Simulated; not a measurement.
**Geometry relaxation of Zr3Se5S (part 2 of 2)**

The same run, continued: Zr3Se5S (P31m, 9 atoms in the cell); DFT PBE, scalar-relativistic, plane waves, PAW, no spin polarisation; cutoff 420 eV, 6×6×6 k-mesh, Gaussian smearing of 0.01 eV. The structure derives from a Materials Project entry. It belongs to a series of runs on one base structure; here: 5 of 6 S sites taken by Se, cell and atoms relaxed.

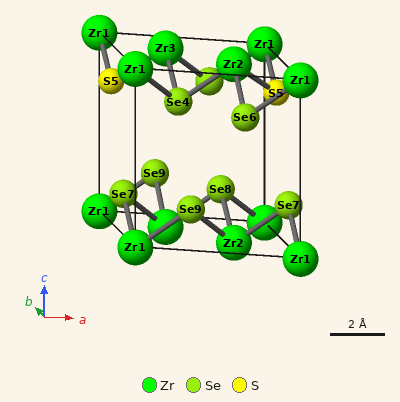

The geometry at step 4 of the log (ball-and-stick view of the cell of the calculation, seen slightly off an axis; atoms are numbered from 1 in the order of the input).

```
basis re-selected at this cell: Δ(F+E_penalty+E_count) = +3.926e-5 eV, ΔP = -0.000 GPa vs the last step (what re-selecting the basis moved, of the pressure what is left beyond the Pulay correction that the steps carried, after the strain that the cell walked since its last selection, with what the two solves' SCF thresholds leave and, on support functions, any second-order correction that the steps lacked; it is no measure of the basis error at this ecutwfc). This SCF's stress stands 3.32e-2 GPa from its target on what of the cell is left free (relax.cell.stress_tol is 1.50e-1 GPa) and its largest allowed force component is 4.07e-3 eV/Å (relax.f_tol is 1.50e-2 eV/Å): within both
SCF converged after 5 iterations
Free energy (F): -40811.516390 eV
Harris-Foulkes:  -40811.516390 eV  (|F-HF|=5.68e-10)
Internal energy: -40811.516390 eV  (E = F + TS)
E sigma→0 (E₀):  -40811.516390 eV
Fermi energy:    7.125595 eV
--- Per-component energies (eV) ---
  E_band       = -2516.939484
  E_kinetic    = 1695.561581
  E_local      = -17723.566655  (includes V_loc(G=0)·N_el)
  E_nonlocal   = -2717.955543
  E_hartree    = 8263.841309
  E_xc         = -1104.972735
  E_vxc        = -1153.081333  (∫ρ·V_xc dr)
  E_paw        = -19015.131199  (= ΣΔE_a)
  E_vpaw       = 854.421983  (= ΣTr[D̂ρ^β])
  E_aug_tail   = -0.002900  (compensation charges beyond the density's cutoff)
  E_ewald      = -10209.290247
  E_smearing   = -0.000000  (= −TS)
  E_closure    = -0.000000  (closes the sum)
  Σ components = -40811.516390   (vs F -40811.516390, Δ=0.00e0)
--- Forces (eV/Å), atoms counted from 1 ---
  atom   1  Zr     0.00000000    -0.00026318    -0.00067153
  atom   2  Zr     0.00022792     0.00013159    -0.00067153
  atom   3  Zr    -0.00022792     0.00013159    -0.00067153
  atom   4  Se     0.00000000    -0.00000000    -0.00406620
  atom   5  S      0.00000000    -0.00000000    -0.00057436
  atom   6  Se    -0.00000000    -0.00000000    -0.00406620
  atom   7  Se     0.00000000    -0.00154537     0.00357309
  atom   8  Se    -0.00133833     0.00077268     0.00357309
  atom   9  Se     0.00133833     0.00077268     0.00357309
  max |Σ_I F_I| component: 2.06e-6 eV/Å
--- Stress (GPa, compression-positive) ---
        0.011469      -0.000000       0.000000
       -0.000000       0.011469      -0.000000
       -0.000000      -0.000000       0.033175
  P = ⅓ Tr σ = 0.0187 GPa (0.187 kbar)
--- Band table (eV; the first three rows and the last of 34) ---
  k-point 0: bands = ["-42.5242", "-42.5117", "-42.5117", "-39.8526", "-39.8526", "-39.8518", "-39.8518", "-39.8475", "-39.8472", "-39.8451", "-39.8451", "-39.8449", "-39.8449", "-39.8238", "-39.8238", "-39.8237", "-39.8234", "-39.8223", "-39.8223", "-39.8177", "-39.8176", "-39.8176", "-39.8172", "-39.8172", "-39.8172", "-39.8151", "-39.8147", "-39.8147", "-20.5973", "-20.5787", "-20.5787", "-20.5675", "-20.5587", "-20.5102", "-20.5102", "-20.4505", "-20.4505", "-6.0244", "-5.0240", "-5.0047", "-4.9360", "-4.9034", "-4.9034", "2.6296", "3.2769", "3.2769", "3.5098", "3.5098", "3.5403", "3.5541", "4.3298", "4.3298", "4.5718", "4.7809", "4.7820", "4.7820", "5.0635", "5.0635", "6.3699", "6.8662", "6.8662", "8.0558", "8.0558", "8.5507", "8.7719", "8.7719", "9.4286", "9.4286", "9.5216", "9.5611", "11.0704", "11.1761", "11.1761", "11.1784"]
  k-point 1: bands = ["-42.5242", "-42.5117", "-42.5117", "-39.8526", "-39.8526", "-39.8518", "-39.8518", "-39.8475", "-39.8472", "-39.8451", "-39.8451", "-39.8449", "-39.8449", "-39.8238", "-39.8238", "-39.8237", "-39.8234", "-39.8223", "-39.8223", "-39.8177", "-39.8176", "-39.8176", "-39.8172", "-39.8172", "-39.8172", "-39.8151", "-39.8147", "-39.8147", "-20.5973", "-20.5787", "-20.5787", "-20.5675", "-20.5587", "-20.5102", "-20.5102", "-20.4505", "-20.4505", "-6.0075", "-5.0511", "-5.0032", "-4.9362", "-4.9035", "-4.9035", "2.7291", "3.2799", "3.2799", "3.5224", "3.5231", "3.5231", "3.5337", "4.3298", "4.3298", "4.6093", "4.8050", "4.8050", "4.8148", "5.0179", "5.0179", "6.0842", "6.8560", "6.8560", "8.0542", "8.0542", "8.6679", "8.7773", "8.7773", "9.3756", "9.3756", "9.4702", "9.4880", "11.1916", "11.2608", "11.2762", "11.2762"]
  k-point 2: bands = ["-42.5242", "-42.5117", "-42.5117", "-39.8526", "-39.8526", "-39.8518", "-39.8518", "-39.8475", "-39.8472", "-39.8451", "-39.8451", "-39.8449", "-39.8449", "-39.8238", "-39.8238", "-39.8237", "-39.8234", "-39.8223", "-39.8223", "-39.8177", "-39.8176", "-39.8176", "-39.8172", "-39.8172", "-39.8172", "-39.8151", "-39.8147", "-39.8147", "-20.5973", "-20.5787", "-20.5787", "-20.5675", "-20.5587", "-20.5102", "-20.5102", "-20.4505", "-20.4505", "-5.9710", "-5.1054", "-5.0028", "-4.9364", "-4.9038", "-4.9038", "2.9607", "3.2806", "3.2806", "3.4889", "3.4986", "3.5598", "3.5598", "4.3315", "4.3315", "4.6856", "4.8411", "4.8411", "4.8811", "4.9311", "4.9311", "5.5535", "6.8359", "6.8359", "8.0509", "8.0509", "8.7878", "8.7878", "8.8200", "9.2796", "9.2796", "9.3596", "9.3756", "11.4252", "11.4313", "11.4313", "11.4351"]
  k-point 33: bands = ["-42.5168", "-42.5154", "-42.5154", "-39.8525", "-39.8522", "-39.8522", "-39.8519", "-39.8473", "-39.8473", "-39.8452", "-39.8450", "-39.8450", "-39.8448", "-39.8236", "-39.8236", "-39.8233", "-39.8231", "-39.8229", "-39.8229", "-39.8177", "-39.8177", "-39.8175", "-39.8173", "-39.8171", "-39.8171", "-39.8148", "-39.8148", "-39.8148", "-20.6074", "-20.5868", "-20.5868", "-20.5265", "-20.5262", "-20.5262", "-20.4834", "-20.4834", "-20.4765", "-5.3446", "-5.3141", "-5.3141", "-4.9813", "-4.9793", "-4.9793", "2.9781", "2.9781", "3.0516", "3.6277", "3.6277", "3.6471", "4.0867", "4.1768", "4.1768", "4.4266", "4.4266", "4.6606", "5.7508", "5.7508", "5.8104", "5.9506", "5.9899", "5.9899", "7.5748", "7.5748", "7.6745", "9.3428", "9.3428", "9.4138", "9.7271", "9.7271", "9.7928", "11.0438", "11.0438", "11.1244", "11.4459"]
--- Relaxed structure (5 steps of the walk, 5 accepted, 1 SCFs on fresh bases) ---
  F+E_penalty+E_count = -40811.51638995 eV   max|allowed force component| = 4.066e-3 eV/Å   (the final SCF, on the basis selected at the relaxed cell)
  cell:  # Å, volume = 255.2179 Å³
    - [5.668207013330532, -3.2725408449111857, 8.1957602825945725e-19]
    - [-4.998929784164965e-11, 6.545081689908955, 2.4438786832252627e-19]
    - [1.1443445081103456e-18, 2.571711400377019e-19, 6.879397660047484]
  atoms:
    - { symbol: Zr, position: [8.090531147984596e-19, -0.0034060567605924395, -0.004134473049494284] }
    - { symbol: Zr, position: [0.6700727234272591, 0.33673939009392573, -0.004134473049494286] }
    - { symbol: Zr, position: [0.3299272765727409, 0.6666666666666665, -0.004134473049494284] }
    - { symbol: Se, position: [0.3333333333333333, 0.33333333333333326, 0.7656749163518084] }
    - { symbol: S, position: [-2.4290874949122812e-18, 0.6666666666666665, 0.7945683970844448] }
    - { symbol: Se, position: [0.6666666666666667, 0.9999999999999998, 0.7656749163518084] }
    - { symbol: Se, position: [-3.182465938393838e-20, 0.33050559482030734, 0.22882839645347364] }
    - { symbol: Se, position: [0.6638389281536408, 0.6666666666666666, 0.22882839645347364] }
    - { symbol: Se, position: [0.3361610718463592, 1.0028277385130258, 0.22882839645347364] }
```

## Trajectory as extended XYZ (Å, eV, eV/Å), 6 frames, from step=1 to step=6
```
9
Lattice="5.6694 -3.2732 0.0000 0.0000 6.5465 0.0000 0.0000 0.0000 6.8889" Properties=species:S:1:pos:R:3:forces:R:3 step=1 energy=-40811.36093 pressure_GPa=0.12
Zr    0.0000    0.0000    0.0000    0.0000  -0.5288  -0.5008
Zr    3.7796    0.0000    0.0000    0.4579   0.2644  -0.5008
Zr    1.8898    3.2732    0.0000   -0.4579   0.2644  -0.5008
Se    1.8898    1.0911    5.3284    0.0000   0.0000  -0.2701
S     0.0000    4.3643    5.3284    0.0000   0.0000   1.2179
Se    3.7796    4.3643    5.3284    0.0000   0.0000  -0.2701
Se    0.0000    2.1822    1.5605    0.0000  -0.0196   0.2749
Se    3.7796    2.1822    1.5605   -0.0170   0.0098   0.2749
Se    1.8898    5.4554    1.5605    0.0170   0.0098   0.2749
9
Lattice="5.6721 -3.2748 0.0000 0.0000 6.5496 0.0000 0.0000 0.0000 6.8920" Properties=species:S:1:pos:R:3:forces:R:3 step=2 energy=-40811.47888 pressure_GPa=-0.22
Zr    0.0000   -0.0388   -0.0463    0.0000   0.3642   0.3552
Zr    3.8150    0.0194   -0.0463   -0.3154  -0.1821   0.3552
Zr    1.8571    3.2942   -0.0463    0.3154  -0.1821   0.3552
Se    1.8907    1.0916    5.2623    0.0000   0.0000   0.0910
S     0.0000    4.3664    5.5258    0.0000   0.0000  -0.5604
Se    3.7814    4.3664    5.2623    0.0000   0.0000   0.0910
Se    0.0000    2.1621    1.5882    0.0000  -0.0187  -0.2290
Se    3.7631    2.1938    1.5882   -0.0162   0.0093  -0.2290
Se    1.9090    5.4686    1.5882    0.0162   0.0093  -0.2290
9
Lattice="5.6747 -3.2763 0.0000 0.0000 6.5525 0.0000 0.0000 0.0000 6.8725" Properties=species:S:1:pos:R:3:forces:R:3 step=3 energy=-40811.51241 pressure_GPa=-0.09
Zr    0.0000   -0.0096   -0.0264    0.0000  -0.1148  -0.0449
Zr    3.7915    0.0048   -0.0264    0.0994   0.0574  -0.0449
Zr    1.8832    3.2811   -0.0264   -0.0994   0.0574  -0.0449
Se    1.8916    1.0921    5.2570    0.0000   0.0000   0.0180
S     0.0000    4.3683    5.4683    0.0000   0.0000   0.0257
Se    3.7831    4.3683    5.2570    0.0000   0.0000   0.0180
Se    0.0000    2.1788    1.5715    0.0000  -0.0654   0.0241
Se    3.7784    2.1869    1.5715   -0.0567   0.0327   0.0241
Se    1.8962    5.4631    1.5715    0.0567   0.0327   0.0241
9
Lattice="5.6645 -3.2704 0.0000 0.0000 6.5409 0.0000 0.0000 0.0000 6.8763" Properties=species:S:1:pos:R:3:forces:R:3 step=4 energy=-40811.51439 pressure_GPa=0.02
Zr    0.0000   -0.0290   -0.0270    0.0000   0.0258  -0.0260
Zr    3.8014    0.0145   -0.0270   -0.0223  -0.0129  -0.0260
Zr    1.8631    3.2849   -0.0270    0.0223  -0.0129  -0.0260
Se    1.8882    1.0901    5.2689    0.0000   0.0000  -0.0182
S     0.0000    4.3606    5.4446    0.0000   0.0000   0.1067
Se    3.7764    4.3606    5.2689    0.0000   0.0000  -0.0182
Se    0.0000    2.1529    1.5758    0.0000   0.0486   0.0026
Se    3.7527    2.1940    1.5758    0.0421  -0.0243   0.0026
Se    1.9119    5.4644    1.5758   -0.0421  -0.0243   0.0026
9
Lattice="5.6682 -3.2725 0.0000 0.0000 6.5451 0.0000 0.0000 0.0000 6.8794" Properties=species:S:1:pos:R:3:forces:R:3 step=5 energy=-40811.51643 pressure_GPa=0.02
Zr    0.0000   -0.0223   -0.0284    0.0000  -0.0004  -0.0006
Zr    3.7981    0.0111   -0.0284    0.0003   0.0002  -0.0006
Zr    1.8701    3.2837   -0.0284   -0.0003   0.0002  -0.0006
Se    1.8894    1.0908    5.2674    0.0000   0.0000  -0.0040
S     0.0000    4.3634    5.4662    0.0000   0.0000  -0.0006
Se    3.7788    4.3634    5.2674    0.0000   0.0000  -0.0040
Se    0.0000    2.1632    1.5742    0.0000  -0.0016   0.0036
Se    3.7628    2.1909    1.5742   -0.0014   0.0008   0.0036
Se    1.9054    5.4635    1.5742    0.0014   0.0008   0.0036
9
Lattice="5.6682 -3.2725 0.0000 0.0000 6.5451 0.0000 0.0000 0.0000 6.8794" Properties=species:S:1:pos:R:3:forces:R:3 step=6 energy=-40811.51639 pressure_GPa=0.02
Zr    0.0000   -0.0223   -0.0284    0.0000  -0.0003  -0.0007
Zr    3.7981    0.0111   -0.0284    0.0002   0.0001  -0.0007
Zr    1.8701    3.2837   -0.0284   -0.0002   0.0001  -0.0007
Se    1.8894    1.0908    5.2674    0.0000   0.0000  -0.0041
S     0.0000    4.3634    5.4662    0.0000   0.0000  -0.0006
Se    3.7788    4.3634    5.2674    0.0000   0.0000  -0.0041
Se    0.0000    2.1632    1.5742    0.0000  -0.0015   0.0036
Se    3.7628    2.1909    1.5742   -0.0013   0.0008   0.0036
Se    1.9054    5.4635    1.5742    0.0013   0.0008   0.0036
```

This output came from the following input.

## The input
```yaml
crystal:
  lattice:
    - [5.6694329408, -3.2732486345, 0.0]
    - [-1.0e-10, 6.546497269, 0.0]
    - [0.0, 0.0, 6.8889269235]
  atoms:
    - { symbol: Zr, position: [0.0, 0.0, 0.0] }
    - { symbol: Zr, position: [0.6666666667, 0.3333333333, 0.0] }
    - { symbol: Zr, position: [0.3333333333, 0.6666666667, 0.0] }
    - { symbol: Se, position: [0.3333333333, 0.3333333333, 0.7734782702] }
    - { symbol: S, position: [0.0, 0.6666666667, 0.7734782702] }
    - { symbol: Se, position: [0.6666666667, 1.0, 0.7734782702] }
    - { symbol: Se, position: [0.0, 0.3333333333, 0.2265217298] }
    - { symbol: Se, position: [0.6666666667, 0.6666666667, 0.2265217298] }
    - { symbol: Se, position: [0.3333333333, 1.0, 0.2265217298] }
basis:
  ecutwfc: 420
kpoints:
  mp_grid: { grid: [6, 6, 6] }
hamiltonian:
  xc: pbe
scf:
  occupations: { method: gaussian, width: 0.01 }
output:
  forces: true
  stress: true
  eigenvalues: true
relax:
  adjacent_minimum: "off"
  f_tol: 0.015
  max_steps: 60
  cell: { stress_tol: 0.15 }
```

Launch command:
```bash
dft run input.yaml --threads 2 --pin off --max-ram 5120MiB --backend cpu --events-out ev --progress --plain --runs-dir out
```

## Key numbers

- outcome: converged
- space group (tolerance 0.01 Å): P31m (157)
- electrons treated: 122
- free energy: −40811.5164 eV
- Fermi energy: 7.126 eV
- gap on the k-point mesh: 0.52 eV
- pressure: 0.02 GPa
- final volume: 255.22 Å³
- largest force (length of the vector) at the end: 0.004 eV/Å
- final cell: a = 6.545 Å, b = 6.545 Å, c = 6.879 Å, α = 90.00°, β = 90.00°, γ = 120.00°
- hardware: 2 threads of Intel Xeon @ 2.50GHz (Skylake/Cascade Lake), 189 GiB of memory available, shared host
- wall time: 4.6 min (CPU time 9 min)
- peak memory: 0.88 GiB
